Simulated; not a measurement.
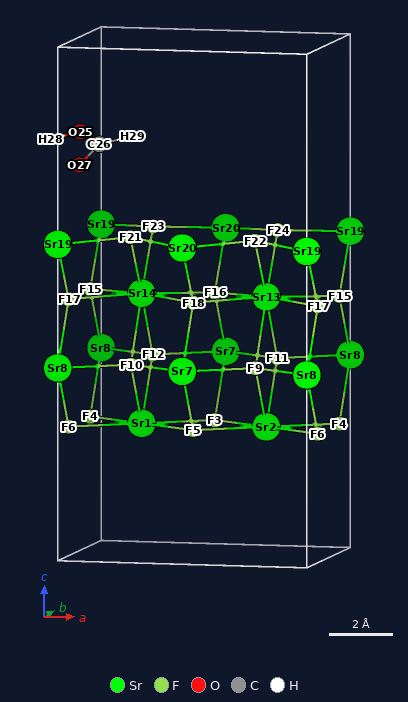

Figure 1. The input geometry (ball-and-stick view of the cell of the calculation, with the vacuum cut short, seen slightly off an axis; atoms are numbered from 1 in the order of the input). An atom can appear more than once, as a periodic image.

**Sr₈H₂CO₂F₁₆: geometry relaxation (part 1 of 3)**

Sr₈H₂CO₂F₁₆ (slab, 29 atoms in the cell), computed with DFT PBE+D3(BJ), scalar-relativistic, plane waves, PAW, no spin polarisation.

The structure derives from an entry of the Crystallography Open Database. The input holds or restrains some coordinates. Forces given for the steps count only the free coordinates. It belongs to a series of runs on one base structure; here: 1 HCOOH a cell, tilted, over a hollow F-F site. Figures and captions count atoms from 1; the log counts them from 0 in places.

Output
```
Engine: dft, x86_64-unknown-linux-gnu
Pseudopotentials: kind: paw
Pseudopotential: Sr, paw, valence charge 10, recommended cutoff 420 eV (normal), Sr.paw
Pseudopotential: F, paw, valence charge 7, recommended cutoff 420 eV (normal), F.paw
Pseudopotential: O, paw, valence charge 6, recommended cutoff 420 eV (normal), O.paw
Pseudopotential: C, paw, valence charge 4, recommended cutoff 420 eV (normal), C.paw
Pseudopotential: H, paw, valence charge 1, recommended cutoff 420 eV (normal), H.paw
Functional definition: PBE
  parameter kappa = 0.804
  parameter beta = 0.06672455060314922
  exchange = pbe_x(kappa = kappa, mu = beta*pi^2/3)
  correlation = pbe_c(beta = beta)
Crystal: 29 atoms, lattice volume = 1218.367 Å³
Basis set: ecut = 420 eV, 23837 PW (Γ), exchange–correlation on 120×80×360 points (8 copies of the dense FFT grid, shifted against one another)
Bands: 134, of which v1, the nominal top of the filled ones, is band 105 counted from 1 (104 counted from 0)
Symmetry: 1 space group operations
Space group: P1 (ITA 1), of the structure as read, at distance tolerance 1.1e-4 Å
k-points: 4 of 6 (time reversal used)
Non-local potential: Sr, projectors of the file, l = 0: 3, l = 1: 2, l = 2: 2
Non-local potential: F, projectors of the file, l = 0: 2, l = 1: 2, l = 2: 1
Non-local potential: O, projectors of the file, l = 0: 2, l = 1: 2, l = 2: 1
Non-local potential: C, projectors of the file, l = 0: 2, l = 1: 2, l = 2: 1
Non-local potential: H, projectors of the file, l = 0: 2, l = 1: 1
PAW form: soft (Blöchl's): semilocal exchange-correlation on the pseudo side does not see the compensation charge
PAW one-centre angular grid: Sr, 110 points (default); XC on 64 Gauss nodes
PAW one-centre angular grid: F, 110 points (default); XC on 64 Gauss nodes
PAW one-centre angular grid: O, 110 points (default); XC on 64 Gauss nodes
PAW one-centre angular grid: C, 110 points (default); XC on 64 Gauss nodes
PAW one-centre angular grid: H, 110 points (default); XC on 64 Gauss nodes
Initial density: superposition of atomic densities (neutral atoms: chi_scale 0, normalization atom), corrected by the library's trained network
Initial wavefunctions: pseudopotential atomic-orbital guess
Functional: x = pbe(κ = 0.804, μ = 0.2195149727645171), c = pbe(β = 0.06672455060314922)
SCF iter   1: F=—  HF=-42753.149554 eV  |F-HF|=—  |Δ(HF+E_count)|=         —  Δρ=1.89e-3  dr2=1.56e-1  ethr=1.77e-3  p=-0.464 e·Å  D=-6.89e-2 V/Å  ΔV_dip=1.75 eV  dr2_dipole=5.62e-2  V_vac-E_F(+/−)=4.48/2.73 eV  ⟨swp⟩=9.5  Hψ=3061  notcnv=0  defer=48
efield: sawtooth ramp at fractional position 0.9822 (placed from the atoms, in the widest stretch of the axis that holds none; the zero of the levels goes with the place), width 0.0400; the density the first Hamiltonian is built on has a dipole p = -0.464 e·Å; the dipole correction subtracts the counter field D = -6.89e-2 V/Å, which shifts the + side's vacuum level by +1.75 eV against the − side's; the planar-averaged density in the ramp window peaks in size at 4.7e-6 e/Å³
preconditioner: auto → Resta (q_TF=auto, 2.035 Å⁻¹)  ε∞=1.9  [insulator: Δε(μ)=3.770 eV  Ē_g=15.528 eV  σ=0.050 eV  W_gap=1.00  n_scr=174 (ndim 8)  ℏωp=14.8 eV  f_vac=0.619  D(μ)=0.00/eV (n_scr^D=0)  ε∞_Penn≈1.9  vacuum switching on, ρ_ref=1.7e-2 e/Å³]
SCF iter   2: F=—  HF=-42753.071370 eV  |F-HF|=—  |Δ(HF+E_count)|=   7.82e-2  Δρ=1.15e-3  dr2=2.91e-2  ethr=7.42e-5  p=-0.171 e·Å  D=-2.54e-2 V/Å  ΔV_dip=0.65 eV  dr2_dipole=7.61e-3  V_vac-E_F(+/−)=4.04/3.39 eV  ⟨swp⟩=3.2  Hψ=992  notcnv=0  defer=89
SCF iter   3: F=—  HF=-42753.055917 eV  |F-HF|=—  |Δ(HF+E_count)|=   1.55e-2  Δρ=9.78e-4  dr2=9.85e-3  ethr=1.38e-5  p=-0.004 e·Å  D=-6.25e-4 V/Å  ΔV_dip=0.02 eV  dr2_dipole=1.21e-4  V_vac-E_F(+/−)=3.80/3.79 eV  ⟨swp⟩=3.0  Hψ=1034  notcnv=0  defer=96
SCF iter   4: F=—  HF=-42753.053364 eV  |F-HF|=—  |Δ(HF+E_count)|=   2.55e-3  Δρ=3.52e-4  dr2=1.18e-3  ethr=4.69e-6  p=0.023 e·Å  D=3.48e-3 V/Å  ΔV_dip=-0.09 eV  dr2_dipole=8.43e-6  V_vac-E_F(+/−)=3.74/3.82 eV  ⟨swp⟩=2.0  Hψ=844  notcnv=0  defer=96
SCF iter   5: F=—  HF=-42753.053260 eV  |F-HF|=—  |Δ(HF+E_count)|=   1.04e-4  Δρ=2.05e-4  dr2=4.85e-4  ethr=5.62e-7  p=0.032 e·Å  D=4.73e-3 V/Å  ΔV_dip=-0.12 eV  dr2_dipole=2.22e-6  V_vac-E_F(+/−)=3.71/3.83 eV  ⟨swp⟩=3.0  Hψ=1094  notcnv=0  defer=96
SCF iter   6: F=-42753.053177 eV  HF=-42753.053174 eV  |F-HF|=3.09e-6  |Δ(HF+E_count)|=   8.60e-5  Δρ=4.81e-5  dr2=1.60e-5  ethr=1.90e-8  p=0.032 e·Å  D=4.78e-3 V/Å  ΔV_dip=-0.12 eV  dr2_dipole=5.54e-8  V_vac-E_F(+/−)=3.72/3.84 eV  ⟨swp⟩=28.2  Hψ=6909  notcnv=0
SCF 1 converged in 6 iterations: F = -42753.053177 eV  dr2 = 1.60e-5
  greatest PAW one-centre occupation: 0.987 electrons in one spin orbital (limit 2), on the Sr atom at site 7 (counted from 0), in its partial waves of l = 0
relax step   1: F+E_penalty+E_count = -42753.05317731 eV  Δ(F+E_penalty+E_count) = +0.000e0 eV  max|allowed force component| = 4.958e0 eV/Å  Δτ_max = 0.0000 Å  (6 SCF iters, dr2 threshold 4.00e-5 eV, accepted)
Initial density: handed on by an earlier stage of this run
Initial wavefunctions: those handed on with the density
iter 1 solved again at ethr=1.87e-4 eV; its pass at ethr=3.10e-3 eV (dr2=3.93e-1 eV) is discarded
SCF iter   1: F=—  HF=-42753.499085 eV  |F-HF|=—  |Δ(HF+E_count)|=         —  Δρ=8.65e-3  dr2=3.96e-1  ethr=1.87e-4  p=0.032 e·Å  D=4.78e-3 V/Å  ΔV_dip=-0.12 eV  dr2_dipole=4.58e-4  V_vac-E_F(+/−)=3.62/3.74 eV  ⟨swp⟩=2.0  Hψ=1983  notcnv=0  defer=89
efield: sawtooth ramp at fractional position 0.9822 (handed on by an earlier solve), width 0.0400; the density the first Hamiltonian is built on has a dipole p = 0.032 e·Å; the dipole correction subtracts the counter field D = 4.78e-3 V/Å, which shifts the + side's vacuum level by -0.12 eV against the − side's; the planar-averaged density in the ramp window peaks in size at 1.0e-6 e/Å³
preconditioner: auto → Resta (q_TF=auto, 2.035 Å⁻¹)  ε∞=1.9  [insulator: Δε(μ)=4.256 eV  Ē_g=15.367 eV  σ=0.050 eV  W_gap=1.00  n_scr=174 (ndim 8)  ℏωp=14.8 eV  f_vac=0.619  D(μ)=0.00/eV (n_scr^D=0)  ε∞_Penn≈1.9  vacuum switching on, ρ_ref=1.7e-2 e/Å³]
SCF iter   2: F=—  HF=-42753.408569 eV  |F-HF|=—  |Δ(HF+E_count)|=   9.05e-2  Δρ=3.75e-3  dr2=6.47e-2  ethr=1.87e-4  p=0.011 e·Å  D=1.60e-3 V/Å  ΔV_dip=-0.04 eV  dr2_dipole=1.55e-4  V_vac-E_F(+/−)=3.63/3.67 eV  ⟨swp⟩=3.0  Hψ=874  notcnv=0  defer=89
SCF iter   3: F=—  HF=-42753.409517 eV  |F-HF|=—  |Δ(HF+E_count)|=   9.47e-4  Δρ=1.99e-3  dr2=4.07e-2  ethr=3.08e-5  p=-0.013 e·Å  D=-1.95e-3 V/Å  ΔV_dip=0.05 eV  dr2_dipole=6.32e-5  V_vac-E_F(+/−)=3.72/3.67 eV  ⟨swp⟩=3.0  Hψ=1191  notcnv=0  defer=89
SCF iter   4: F=—  HF=-42753.401942 eV  |F-HF|=—  |Δ(HF+E_count)|=   7.57e-3  Δρ=5.47e-4  dr2=1.57e-3  ethr=1.94e-5  p=-0.006 e·Å  D=-9.24e-4 V/Å  ΔV_dip=0.02 eV  dr2_dipole=4.95e-6  V_vac-E_F(+/−)=3.69/3.67 eV  ⟨swp⟩=2.5  Hψ=841  notcnv=0  defer=89
SCF iter   5: F=—  HF=-42753.402082 eV  |F-HF|=—  |Δ(HF+E_count)|=   1.40e-4  Δρ=1.43e-4  dr2=1.62e-4  ethr=7.48e-7  p=-0.010 e·Å  D=-1.44e-3 V/Å  ΔV_dip=0.04 eV  dr2_dipole=1.15e-10  V_vac-E_F(+/−)=3.70/3.67 eV  ⟨swp⟩=2.0  Hψ=887  notcnv=0  defer=89
SCF iter   6: F=-42753.402069 eV  HF=-42753.402069 eV  |F-HF|=2.09e-7  |Δ(HF+E_count)|=   1.28e-5  Δρ=3.47e-5  dr2=8.92e-6  ethr=4.76e-8  p=-0.010 e·Å  D=-1.49e-3 V/Å  ΔV_dip=0.04 eV  dr2_dipole=3.94e-8  V_vac-E_F(+/−)=3.71/3.67 eV  ⟨swp⟩=25.2  Hψ=6314  notcnv=0
SCF 2 converged in 6 iterations: F = -42753.402069 eV  dr2 = 8.92e-6
  greatest PAW one-centre occupation: 0.987 electrons in one spin orbital (limit 2), on the Sr atom at site 6 (counted from 0), in its partial waves of l = 0
relax step   2: F+E_penalty+E_count = -42753.40206901 eV  Δ(F+E_penalty+E_count) = -3.489e-1 eV  max|allowed force component| = 2.824e0 eV/Å  Δτ_max = 0.1915 Å  (6 SCF iters, dr2 threshold 1.00e-4 eV, accepted)
[... from here on the SCF iterations and repeated set-up lines of each step are left out, up to the last step ...]
SCF 3 converged in 6 iterations: F = -42753.460587 eV  dr2 = 6.71e-6
relax step   3: F+E_penalty+E_count = -42753.46058706 eV  Δ(F+E_penalty+E_count) = -5.852e-2 eV  max|allowed force component| = 1.685e0 eV/Å  Δτ_max = 0.1948 Å  (6 SCF iters, dr2 threshold 1.00e-4 eV, accepted)
SCF 4 converged in 6 iterations: F = -42753.502370 eV  dr2 = 1.09e-5
relax step   4: F+E_penalty+E_count = -42753.50236963 eV  Δ(F+E_penalty+E_count) = -4.178e-2 eV  max|allowed force component| = 2.410e0 eV/Å  Δτ_max = 0.1931 Å  (6 SCF iters, dr2 threshold 1.00e-4 eV, accepted)
SCF 5 converged in 6 iterations: F = -42753.658231 eV  dr2 = 9.77e-6
relax step   5: F+E_penalty+E_count = -42753.65823092 eV  Δ(F+E_penalty+E_count) = -1.559e-1 eV  max|allowed force component| = 1.180e0 eV/Å  Δτ_max = 0.1923 Å  (6 SCF iters, dr2 threshold 1.00e-4 eV, accepted)
SCF 6 converged in 6 iterations: F = -42753.752193 eV  dr2 = 1.18e-5
relax step   6: F+E_penalty+E_count = -42753.75219335 eV  Δ(F+E_penalty+E_count) = -9.396e-2 eV  max|allowed force component| = 5.170e-1 eV/Å  Δτ_max = 0.1913 Å  (6 SCF iters, dr2 threshold 1.00e-4 eV, accepted)
SCF 7 converged in 6 iterations: F = -42753.817639 eV  dr2 = 7.21e-6
relax step   7: F+E_penalty+E_count = -42753.81763926 eV  Δ(F+E_penalty+E_count) = -6.545e-2 eV  max|allowed force component| = 2.838e-1 eV/Å  Δτ_max = 0.1971 Å  (6 SCF iters, dr2 threshold 5.13e-5 eV, accepted)
SCF 8 converged in 6 iterations: F = -42753.882559 eV  dr2 = 7.93e-6
relax step   8: F+E_penalty+E_count = -42753.88255942 eV  Δ(F+E_penalty+E_count) = -6.492e-2 eV  max|allowed force component| = 4.170e-1 eV/Å  Δτ_max = 0.1951 Å  (6 SCF iters, dr2 threshold 1.54e-5 eV, accepted)
SCF 9 converged in 6 iterations: F = -42753.936784 eV  dr2 = 8.05e-6
relax step   9: F+E_penalty+E_count = -42753.93678398 eV  Δ(F+E_penalty+E_count) = -5.422e-2 eV  max|allowed force component| = 4.287e-1 eV/Å  Δτ_max = 0.1958 Å  (6 SCF iters, dr2 threshold 5.24e-5 eV, accepted)
SCF 10 converged in 6 iterations: F = -42753.981054 eV  dr2 = 1.17e-5
relax step  10: F+E_penalty+E_count = -42753.98105382 eV  Δ(F+E_penalty+E_count) = -4.427e-2 eV  max|allowed force component| = 3.971e-1 eV/Å  Δτ_max = 0.1983 Å  (6 SCF iters, dr2 threshold 1.00e-4 eV, accepted)
SCF 11 converged in 6 iterations: F = -42753.998676 eV  dr2 = 7.59e-6
relax step  11: F+E_penalty+E_count = -42753.99867607 eV  Δ(F+E_penalty+E_count) = -1.762e-2 eV  max|allowed force component| = 5.340e-1 eV/Å  Δτ_max = 0.1905 Å  (6 SCF iters, dr2 threshold 1.00e-4 eV, accepted)
SCF 12 converged in 6 iterations: F = -42754.024062 eV  dr2 = 6.90e-6
relax step  12: F+E_penalty+E_count = -42754.02406242 eV  Δ(F+E_penalty+E_count) = -2.539e-2 eV  max|allowed force component| = 3.755e-1 eV/Å  Δτ_max = 0.1948 Å  (6 SCF iters, dr2 threshold 1.00e-4 eV, accepted)
SCF 13 converged in 5 iterations: F = -42754.035795 eV  dr2 = 4.98e-6
relax step  13: F+E_penalty+E_count = -42754.03579522 eV  Δ(F+E_penalty+E_count) = -1.173e-2 eV  max|allowed force component| = 2.728e-1 eV/Å  Δτ_max = 0.1148 Å  (5 SCF iters, dr2 threshold 6.97e-5 eV, accepted)
SCF 14 converged in 6 iterations: F = -42754.049653 eV  dr2 = 2.35e-6
relax step  14: F+E_penalty+E_count = -42754.04965251 eV  Δ(F+E_penalty+E_count) = -1.386e-2 eV  max|allowed force component| = 3.647e-1 eV/Å  Δτ_max = 0.1920 Å  (6 SCF iters, dr2 threshold 3.68e-5 eV, accepted)
SCF 15 converged in 5 iterations: F = -42754.068120 eV  dr2 = 1.70e-5
relax step  15: F+E_penalty+E_count = -42754.06812004 eV  Δ(F+E_penalty+E_count) = -1.847e-2 eV  max|allowed force component| = 5.752e-1 eV/Å  Δτ_max = 0.1956 Å  (5 SCF iters, dr2 threshold 7.02e-5 eV, accepted)
SCF 16 converged in 5 iterations: F = -42754.100939 eV  dr2 = 3.00e-5
relax step  16: F+E_penalty+E_count = -42754.10093921 eV  Δ(F+E_penalty+E_count) = -3.282e-2 eV  max|allowed force component| = 6.252e-1 eV/Å  Δτ_max = 0.1965 Å  (5 SCF iters, dr2 threshold 1.00e-4 eV, accepted)
SCF 17 converged in 5 iterations: F = -42754.099635 eV  dr2 = 5.44e-5
relax step  17: F+E_penalty+E_count = -42754.09963482 eV  Δ(F+E_penalty+E_count) = +1.304e-3 eV  max|allowed force component| = 2.224e0 eV/Å  Δτ_max = 0.1949 Å  (5 SCF iters, dr2 threshold 1.00e-4 eV, rejected (line search))
SCF 18 converged in 8 iterations: F = -42754.134033 eV  dr2 = 1.22e-8
relax step  18: F+E_penalty+E_count = -42754.13403273 eV  Δ(F+E_penalty+E_count) = -3.309e-2 eV  max|allowed force component| = 2.625e-1 eV/Å  Δτ_max = 0.0952 Å  (8 SCF iters, accepted)
SCF 19 converged in 6 iterations: F = -42754.145790 eV  dr2 = 5.40e-7
relax step  19: F+E_penalty+E_count = -42754.14579001 eV  Δ(F+E_penalty+E_count) = -1.176e-2 eV  max|allowed force component| = 5.815e-1 eV/Å  Δτ_max = 0.0977 Å  (6 SCF iters, dr2 threshold 1.22e-5 eV, accepted)
SCF 20 converged in 5 iterations: F = -42754.195096 eV  dr2 = 1.49e-5
relax step  20: F+E_penalty+E_count = -42754.19509605 eV  Δ(F+E_penalty+E_count) = -4.931e-2 eV  max|allowed force component| = 3.206e-1 eV/Å  Δτ_max = 0.1459 Å  (5 SCF iters, dr2 threshold 5.96e-5 eV, accepted)
SCF 21 converged in 5 iterations: F = -42754.244467 eV  dr2 = 2.72e-5
relax step  21: F+E_penalty+E_count = -42754.24446700 eV  Δ(F+E_penalty+E_count) = -4.937e-2 eV  max|allowed force component| = 3.184e-1 eV/Å  Δτ_max = 0.1951 Å  (5 SCF iters, dr2 threshold 3.12e-5 eV, accepted)
SCF 22 converged in 6 iterations: F = -42754.274726 eV  dr2 = 4.79e-6
relax step  22: F+E_penalty+E_count = -42754.27472608 eV  Δ(F+E_penalty+E_count) = -3.026e-2 eV  max|allowed force component| = 4.802e-1 eV/Å  Δτ_max = 0.1949 Å  (6 SCF iters, dr2 threshold 3.08e-5 eV, accepted)
SCF 23 converged in 6 iterations: F = -42754.295248 eV  dr2 = 1.04e-5
relax step  23: F+E_penalty+E_count = -42754.29524826 eV  Δ(F+E_penalty+E_count) = -2.052e-2 eV  max|allowed force component| = 3.554e-1 eV/Å  Δτ_max = 0.1814 Å  (6 SCF iters, dr2 threshold 1.00e-4 eV, accepted)
SCF 24 converged in 5 iterations: F = -42754.305968 eV  dr2 = 4.60e-5
relax step  24: F+E_penalty+E_count = -42754.30596750 eV  Δ(F+E_penalty+E_count) = -1.072e-2 eV  max|allowed force component| = 9.848e-1 eV/Å  Δτ_max = 0.1370 Å  (5 SCF iters, dr2 threshold 6.92e-5 eV, accepted)
SCF 25 converged in 5 iterations: F = -42754.319165 eV  dr2 = 4.79e-6
relax step  25: F+E_penalty+E_count = -42754.31916510 eV  Δ(F+E_penalty+E_count) = -1.320e-2 eV  max|allowed force component| = 4.248e-1 eV/Å  Δτ_max = 0.0651 Å  (5 SCF iters, dr2 threshold 1.00e-4 eV, accepted)
SCF 26 converged in 5 iterations: F = -42754.326637 eV  dr2 = 1.21e-5
relax step  26: F+E_penalty+E_count = -42754.32663699 eV  Δ(F+E_penalty+E_count) = -7.472e-3 eV  max|allowed force component| = 3.210e-1 eV/Å  Δτ_max = 0.1089 Å  (5 SCF iters, dr2 threshold 3.36e-5 eV, accepted)
SCF 27 converged in 6 iterations: F = -42754.322674 eV  dr2 = 7.75e-6
relax step  27: F+E_penalty+E_count = -42754.32267446 eV  Δ(F+E_penalty+E_count) = +3.963e-3 eV  max|allowed force component| = 3.268e-1 eV/Å  Δτ_max = 0.2000 Å  (6 SCF iters, dr2 threshold 1.92e-5 eV, rejected (line search))
SCF 28 converged in 8 iterations: F = -42754.334303 eV  dr2 = 2.81e-8
relax step  28: F+E_penalty+E_count = -42754.33430298 eV  Δ(F+E_penalty+E_count) = -7.666e-3 eV  max|allowed force component| = 6.258e-2 eV/Å  Δτ_max = 0.1000 Å  (8 SCF iters, accepted)
SCF 29 converged in 9 iterations: F = -42754.336499 eV  dr2 = 2.93e-10
relax step  29: F+E_penalty+E_count = -42754.33649875 eV  Δ(F+E_penalty+E_count) = -2.196e-3 eV  max|allowed force component| = 1.072e-1 eV/Å  Δτ_max = 0.0996 Å  (9 SCF iters, accepted)
SCF 30 converged in 9 iterations: F = -42754.336956 eV  dr2 = 3.36e-10
relax step  30: F+E_penalty+E_count = -42754.33695607 eV  Δ(F+E_penalty+E_count) = -4.573e-4 eV  max|allowed force component| = 2.575e-1 eV/Å  Δτ_max = 0.0375 Å  (9 SCF iters, accepted)
SCF 31 converged in 4 iterations: F = -42754.337476 eV  dr2 = 3.99e-6
relax step  31: F+E_penalty+E_count = -42754.33747604 eV  Δ(F+E_penalty+E_count) = -5.200e-4 eV  max|allowed force component| = 3.962e-2 eV/Å  Δτ_max = 0.0120 Å  (4 SCF iters, dr2 threshold 6.63e-5 eV, accepted)
iter 1 solved again at ethr=1.91e-9 eV; its pass at ethr=3.10e-3 eV (dr2=4.01e-6 eV) is discarded
SCF iter   1: F=—  HF=-42754.337698 eV  |F-HF|=—  |Δ(HF+E_count)|=         —  Δρ=2.48e-5  dr2=4.02e-6  ethr=1.91e-9  p=-0.234 e·Å  D=-3.48e-2 V/Å  ΔV_dip=0.89 eV  dr2_dipole=7.36e-10  V_vac-E_F(+/−)=4.18/3.29 eV  ⟨swp⟩=1.0  Hψ=1272  notcnv=0
efield: sawtooth ramp at fractional position 0.9822 (handed on by an earlier solve), width 0.0400; the density the first Hamiltonian is built on has a dipole p = -0.234 e·Å; the dipole correction subtracts the counter field D = -3.48e-2 V/Å, which shifts the + side's vacuum level by +0.89 eV against the − side's; the planar-averaged density in the ramp window peaks in size at 2.6e-7 e/Å³
preconditioner: auto → Resta (q_TF=auto, 2.035 Å⁻¹)  ε∞=1.9  [insulator: Δε(μ)=4.869 eV  Ē_g=15.699 eV  σ=0.050 eV  W_gap=1.00  n_scr=174 (ndim 8)  ℏωp=14.8 eV  f_vac=0.627  D(μ)=0.00/eV (n_scr^D=0)  ε∞_Penn≈1.9  vacuum switching on, ρ_ref=1.8e-2 e/Å³]
SCF iter   2: F=—  HF=-42754.337478 eV  |F-HF|=—  |Δ(HF+E_count)|=   2.20e-4  Δρ=1.27e-5  dr2=1.22e-6  ethr=1.91e-9  p=-0.234 e·Å  D=-3.48e-2 V/Å  ΔV_dip=0.89 eV  dr2_dipole=1.68e-10  V_vac-E_F(+/−)=4.18/3.29 eV  ⟨swp⟩=3.0  Hψ=1034  notcnv=0
SCF iter   3: F=—  HF=-42754.337478 eV  |F-HF|=—  |Δ(HF+E_count)|=   8.68e-8  Δρ=6.86e-6  dr2=2.72e-7  ethr=5.80e-10  p=-0.234 e·Å  D=-3.48e-2 V/Å  ΔV_dip=0.89 eV  dr2_dipole=3.47e-11  V_vac-E_F(+/−)=4.18/3.29 eV  ⟨swp⟩=3.0  Hψ=1034  notcnv=0
SCF iter   4: F=-42754.337478 eV  HF=-42754.337478 eV  |F-HF|=1.18e-8  |Δ(HF+E_count)|=   6.59e-8  Δρ=3.10e-6  dr2=6.21e-8  ethr=4.76e-11  p=-0.234 e·Å  D=-3.48e-2 V/Å  ΔV_dip=0.89 eV  dr2_dipole=3.13e-11  V_vac-E_F(+/−)=4.18/3.29 eV  ⟨swp⟩=15.0  Hψ=4277  notcnv=0
SCF 32 converged in 4 iterations: F = -42754.337478 eV  dr2 = 6.21e-8
relax step  32: F+E_penalty+E_count = -42754.33747759 eV  Δ(F+E_penalty+E_count) = -1.555e-6 eV  max|allowed force component| = 3.941e-2 eV/Å  Δτ_max = 0.0000 Å  (4 SCF iters, accepted)
```

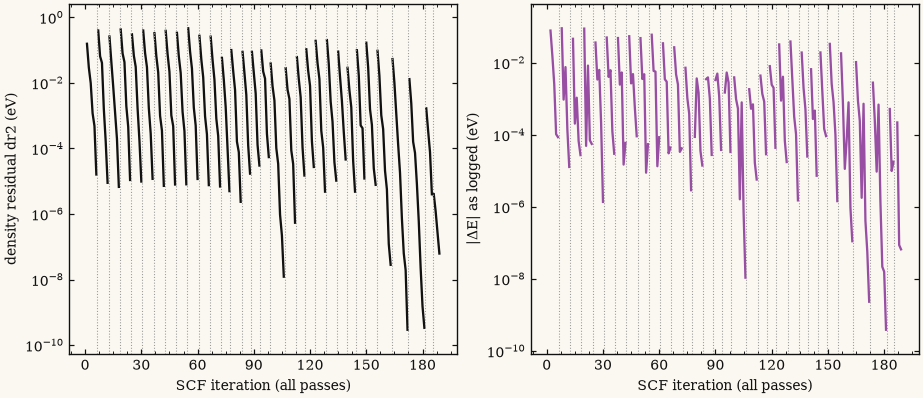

Figure 2. Convergence of the self-consistent field: density residual dr2 and size of the energy change against the SCF iteration. The dotted lines part the SCF passes of the relaxation: geometry steps, rejected trials and re-solves on a re-selected basis. The 32 passes take 4 to 9 iterations each, 189 in all.

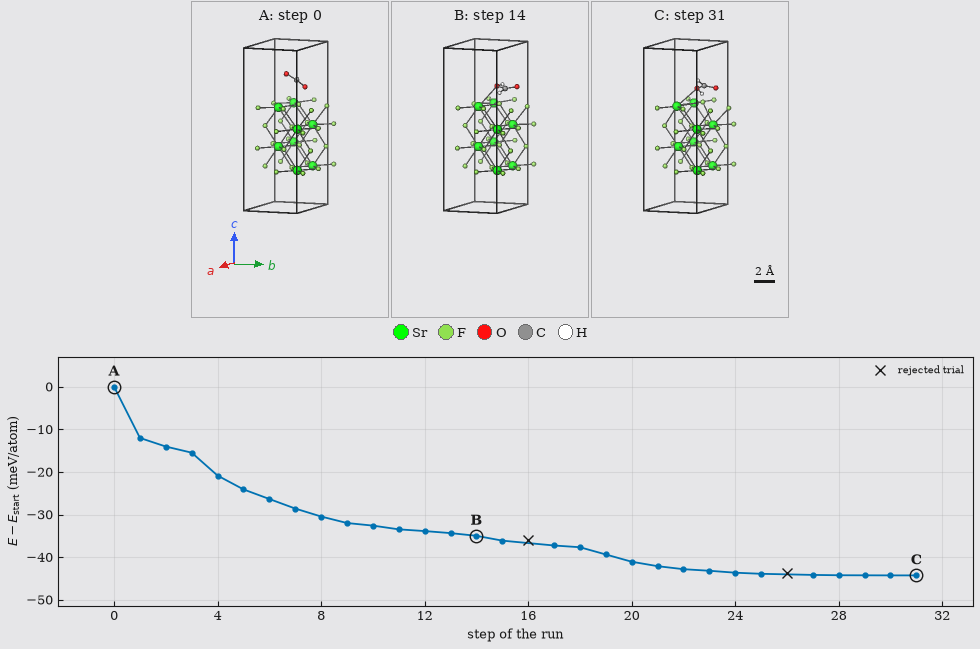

Figure 3. Frames of the restrained relaxation (ball-and-stick view of the cell of the calculation, with the vacuum cut short (origin shifted), with bonded neighbours outside it, seen slightly off an axis) above the curves, on which the letters mark them (the first geometry is step 0 here and step 1 in the log).

Timing: the PBE+D3(BJ) relaxation behind this (29 atoms in its input) took 6.4 min on 4 threads of Intel Xeon 6975P-C (Granite Rapids), with a peak memory of 2.8 GiB. Launch command: `dft run input.yaml --threads 4 --pin off --max-ram 12288MiB --backend cpu --events-out ev --progress --plain --runs-dir out`. The host was shared with other jobs. The program was a development build.
